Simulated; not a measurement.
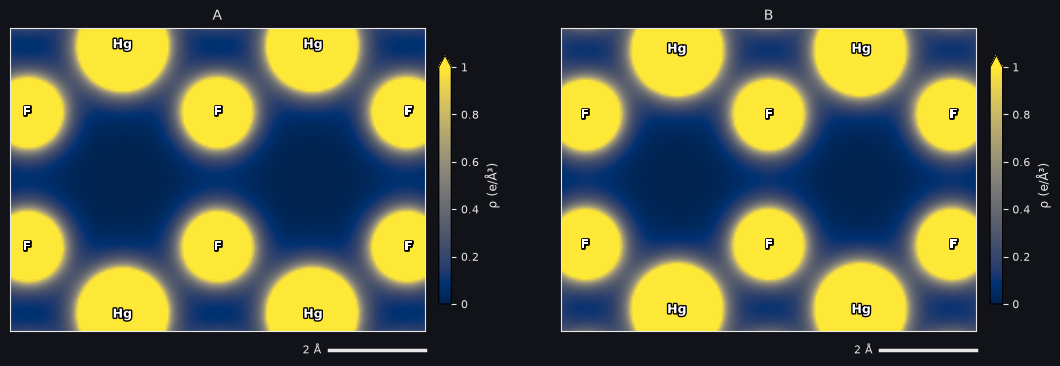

HgF2. The valence electron density of two cells that differ in size, on the (11̄0) plane of each (indices in the axes of the calculation cell), at one length scale and on one colour scale; one has 13.3 and the other 14.7 Å³ an atom.

Level of theory: Kohn-Sham DFT of a periodic cell, PBEsol, built-in PAW.

In a PAW calculation such maps are meaningful between the atoms, not at the nuclei.

The larger cell:

```cif
data_structure
_symmetry_space_group_name_H-M 'P 1'
_symmetry_Int_Tables_number 1
_cell_length_a 3.9689
_cell_length_b 3.9689
_cell_length_c 3.9689
_cell_angle_alpha 60.000
_cell_angle_beta 60.000
_cell_angle_gamma 60.000
_cell_volume 44.21
loop_
_atom_site_label
_atom_site_type_symbol
_atom_site_fract_x
_atom_site_fract_y
_atom_site_fract_z
_atom_site_occupancy
Hg1 Hg 0.00000 0.00000 0.00000 1
F1 F 0.75000 0.75000 0.75000 1
F2 F 0.25000 0.25000 0.25000 1
```

The smaller cell: a = 3.837 Å, b = 3.837 Å, c = 3.837 Å, α = 60.00°, β = 60.00°, γ = 60.00°.

> Which is the denser cell? Describe the effect of the change.

Panel B is the smaller cell, by 10 % in volume. From the larger cell to the smaller, Hg–F goes from 2.43 to 2.35 Å, and the density at its midpoint from 0.34 to 0.4 e/Å³; the pressure goes from −3.7 to 7 GPa.

Timing: of two timed runs behind this (PBEsol single point; inputs of 3 atoms), the shorter took 1.9 s of wall time and the longer 2 s, on 2 threads of Arm Neoverse N1. Launch command: `dft run input.yaml --threads 2 --pin off --max-ram 5632MiB --backend cpu --events-out ev --progress --plain --runs-dir out`. The hosts were shared with other jobs. The program was a development build.
